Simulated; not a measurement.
System: BN, space group R3m (No. 160).

Starting cell:
```cif
data_structure
_symmetry_space_group_name_H-M 'P 1'
_symmetry_Int_Tables_number 1
_cell_length_a 3.6693
_cell_length_b 3.6693
_cell_length_c 3.6693
_cell_angle_alpha 39.872
_cell_angle_beta 39.872
_cell_angle_gamma 39.872
_cell_volume 18.29
loop_
_atom_site_label
_atom_site_type_symbol
_atom_site_fract_x
_atom_site_fract_y
_atom_site_fract_z
_atom_site_occupancy
N1 N 0.66724 0.66724 0.66724 1
B1 B 0.00033 0.00033 0.00033 1
```

Method: all-electron LAPW DFT, no spin polarisation; energies at scaled volumes of the given cell, shape and fractions fixed, counted from the fit's minimum, third-order Birch-Murnaghan fit. Level: LDA.

k mesh 12×12×12; occupations Fermi–Dirac; smearing width 0.05 eV; potentials all electron LAPW, scalar relativistic; program settings basis error eV/atom 0.001.

Describe the result: the energy against volume. The volume takes the values 8.5960, 8.7789, 8.9618, 9.1447, 9.3276, 9.5104, 9.6933 Å³/atom.

A third-order Birch–Murnaghan fit gives V0 = 8.99 Å³/atom, B0 = 248 GPa and B′ = 3.6. The energy is 14.27 meV/atom at volume 8.5960 Å³/atom and 38.09 meV/atom at 9.6933 Å³/atom; the lowest computed point is at volume 8.9618 Å³/atom (0.07 meV/atom).

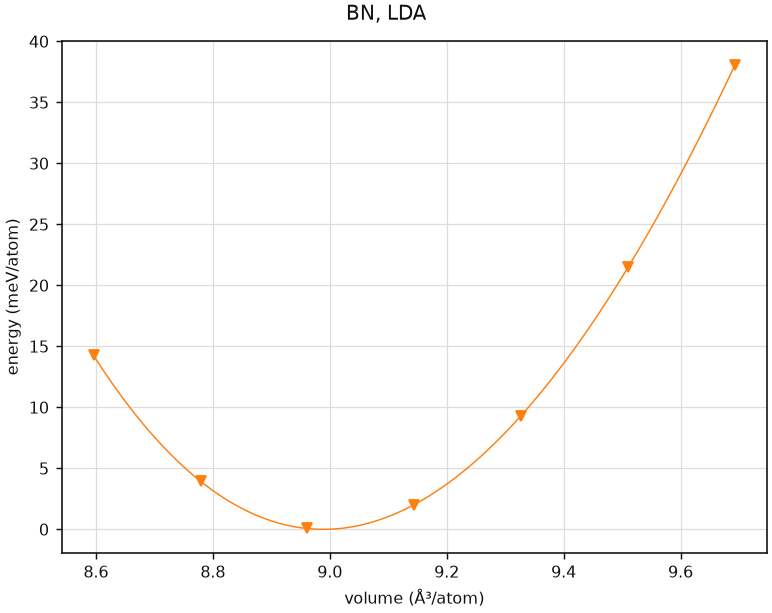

Keep in mind: the atomic fractions, and in a volume scan the shape, are frozen while scaling, which makes layered, chain and framework solids too stiff.

A run of the LDA equation of state behind this (2 atoms in its input) took 4.5 min of wall time on one thread of Arm Neoverse V1. The host was shared, and the program was a development build.
